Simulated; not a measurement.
Consider In2Te3.

Input

```
crystal:
  lattice:
    - [2.1740986131, 1.2552164195, 9.7890239315]
    - [-2.1740986131, 1.2552164195, 9.7890239315]
    - [0.0, -2.5104328391, 9.7890239315]
  atoms:
    - { symbol: In, position: [0.599292, 0.599292, 0.599292] }
    - { symbol: In, position: [0.400708, 0.400708, 0.400708] }
    - { symbol: Te, position: [0.214486, 0.214486, 0.214486] }
    - { symbol: Te, position: [0.785514, 0.785514, 0.785514] }
    - { symbol: Te, position: [0.0, 0.0, 0.0] }
basis:
  ecutwfc: 420
kpoints:
  mp_grid: { grid: [9, 9, 9] }
hamiltonian:
  xc: pbe
scf:
  occupations: { method: gaussian, width: 0.1 }
output:
  forces: true
  stress: true
  eigenvalues: true
  write_density: true
  write_potential: true
  elf: true
  volumetric_format: npy
relax:
  adjacent_minimum: "off"
  f_tol: 0.005
  max_steps: 80
  cell: { stress_tol: 0.05 }
```

Launched as:

```sh
dft run input.yaml --threads 4 --pin off --max-ram 8192MiB --backend cpu --events-out ev --progress --plain --runs-dir out
```

Below, planes, directions and counts refer to the conventional cell (a = 4.34 Å, b = 4.34 Å, c = 29.32 Å, α = 90.00°, β = 90.00°, γ = 120.00°).

The fields are those of the relaxed geometry.

Space group R-3m; a structure from a database of computed crystals, not necessarily the ambient phase.

Method: DFT PBE, scalar-relativistic, plane waves, PAW.

**What can the converged valence pseudo-density and electron localisation function tell about the bonding?**

In–Te (2.93 Å): ρ at the midpoint is about 0.31 e/Å³; the ELF peaks at about 0.70 in the valence shell of Te, 1.3 Å from its nucleus, and is about 0.60 at the midpoint.
In–Te (3.19 Å): the density is about 0.2 e/Å³ at the midpoint; the ELF peaks at about 0.70 in the valence shell of Te, 1.3 Å from its nucleus, and drops to about 0.20 between the two atoms.

**Metal or insulator at this level of theory?**

It has no gap at the Fermi level in this calculation.

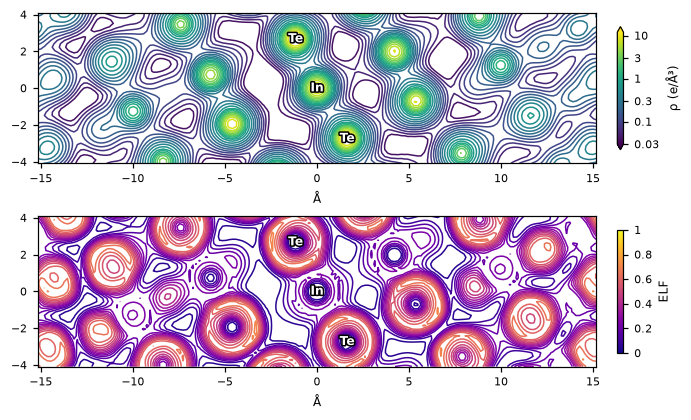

Computed valence pseudo-density and electron localisation function on the (111) plane of the conventional cell, in this order. Atoms just off the plane (In, 0.3 Å away and Te, 0.3 Å away) can leave unmarked features too.

The density is the valence pseudo-density of a PAW calculation; it isn't the true density close to the nuclei.

The PBE cell relaxation behind this (5 atoms in its input) took 52 s (wall time) on 4 threads of Intel Xeon at 2.7 GHz, with a peak memory of 0.86 GiB. The host was shared with other jobs. The program was a development build.
